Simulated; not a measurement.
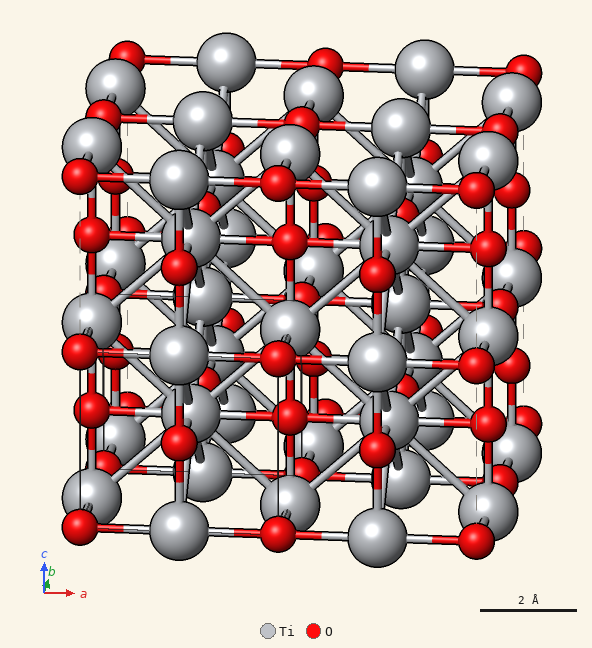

The image is a ball-and-stick drawing of a crystal, viewed from a general direction. The solid frame is a single conventional unit cell within a 2×2×2 block.

TiO, space group P4/mmm (No. 123), a = 4.19 Å, b = 4.19 Å, c = 3.86 Å, α = 90.00°, β = 90.00°, γ = 90.00°.

Theory: DFT PBE, scalar-relativistic, plane waves, PAW. Numerical settings: plane-wave cutoff 420 eV, 14×14×14 k-mesh, Gaussian smearing of 0.15 eV, no spin polarisation.

### What does the calculation say: metal or gapped?

No gap: in this calculation bands cross the Fermi level.

### Under what pressure is the structure?

The computed pressure is 2.5 GPa (compressed: it would expand). The stress isn't hydrostatic: its largest component is 14.3 GPa in size.

Starting structure: a structure listed in the Materials Project. The cell was then strained or its atoms displaced on purpose. It was run through an electronic-structure code as a DFT input.

Cost: the PBE single point behind this (6 atoms in its input) needed 48 s on one thread of Arm Neoverse V1, with a peak memory of 0.65 GiB. The host was shared with other jobs. The program was a development build.
